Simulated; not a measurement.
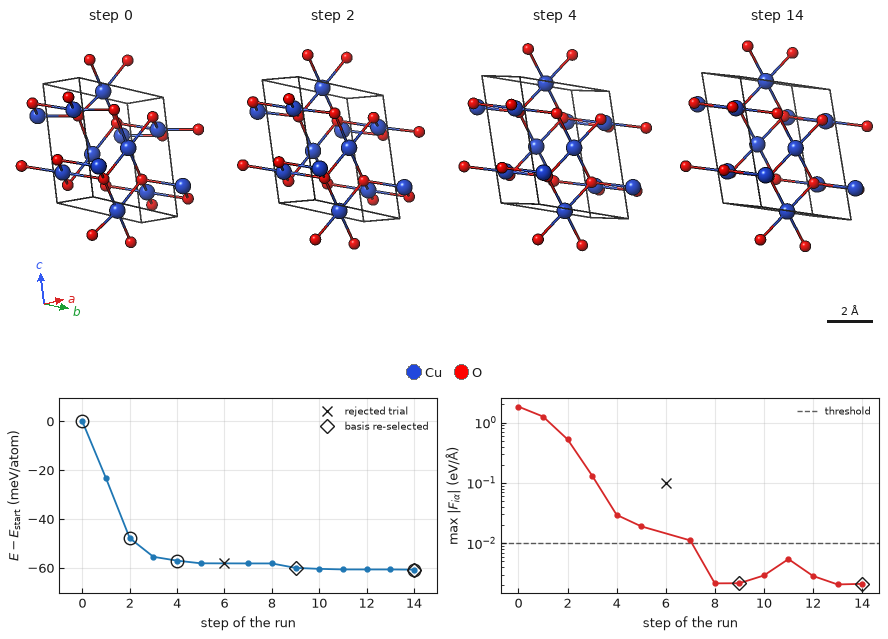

Frames of a relaxation of crystalline CuO (set up in P1), marked on the history of the run. The picture is a ball-and-stick view of the cell of the calculation, seen from a free direction.

The run lets cell and atoms move.

Level of theory: Kohn-Sham DFT of a periodic cell, r2SCAN with rVV10, built-in PAW.

The input:
```yaml
crystal:
  lattice:
    - [-2.34185, 1.7113, 0.0]
    - [0.85003, 0.0, -5.05787]
    - [-2.34185, -5.1339, 0.0]
  atoms:
    - { symbol: Cu, position: [0.24799691, 0.00060149, 0.24329664] }
    - { symbol: Cu, position: [0.74799691, 0.00060149, 0.74329664] }
    - { symbol: Cu, position: [0.99799691, 0.50060149, 0.49329664] }
    - { symbol: Cu, position: [0.49799691, 0.50060149, 0.99329664] }
    - { symbol: O, position: [0.70719691, 0.75060149, 0.28409664] }
    - { symbol: O, position: [0.20719691, 0.75060149, 0.78409664] }
    - { symbol: O, position: [0.78879691, 0.25060149, 0.20249664] }
    - { symbol: O, position: [0.30482166, 0.24578955, 0.75612355] }
hamiltonian:
  xc: r2scan
  pseudopotentials: { kind: paw }
  dispersion: rvv10
kpoints:
  mp_grid: { grid: [9, 5, 5] }
scf:
  occupations: { method: fermi_dirac, width: 0.05 }
output:
  forces: true
  stress: true
  eigenvalues: true
relax:
  f_tol: 0.01
  max_steps: 40
  cell: { stress_tol: 0.05 }
```

Launched with:
```bash
dft run input.yaml --threads 4 --pin off --max-ram 11264MiB --backend cpu --events-out ev --progress --plain --runs-dir out
```

**Describe the path.**

The energy falls by 60.7 meV per atom in 11 accepted moves (14 points after the start). Largest force component: 1.8 eV/Å at the start, 0.0021 eV/Å at the end. Pressure: 0.10 GPa at the start and 0.02 GPa at the end. The line search rejected the trial step at point 6 of the run, counted from 0. The SCF was repeated twice at an unchanged geometry on a basis and grid sized afresh for the cell, which shifted the energy by 1.8 meV per atom at most. An O atom moves most relative to the cell: 0.37 Å along [−1 0 1]. Largest moves by element: O 0.37 Å, Cu 0.04 Å. Cell: a 2.900 → 2.879 Å (−0.7 %), b 5.129 → 5.121 Å (−0.2 %), c 5.643 → 6.426 Å (+13.9 %), α 93.9° → 90.0°, β 101.6° → 116.3°, γ 97.7° → 89.8°. Volume +4.7 %. Near-neighbour distances that change, for instance: Cu–O 2.178 → 1.926 Å, Cu–O 1.753 → 1.926 Å, Cu–O 1.961 → 1.926 Å, Cu–O 1.895 → 1.927 Å. Bond angles that change, for instance: Cu–O–Cu 145.8° → 116.1°, Cu–O–Cu 98.1° → 116.0°, Cu–O–Cu 132.0° → 116.1°. Within 0.06 Å the space group is P1 at the start and P4_2/mmc at the end; at a tighter tolerance small leftover displacements or strains of the cell lower it. Cost: 14 min on 4 threads of Arm Neoverse V1, with other jobs on the host, peak memory 1.1 GiB. From step 0 to 2: an O atom moves most (0.13 Å), volume +1.6 %, energy −47.8 meV per atom. From step 2 to 4: an O atom moves most (0.18 Å), volume +3.5 %, energy −9.2 meV per atom. From step 4 to 14: O atoms move most (0.05 Å), volume −0.4 %, energy −3.7 meV per atom.

Limits of the set-up: an element that often carries a moment was run without spin polarisation.
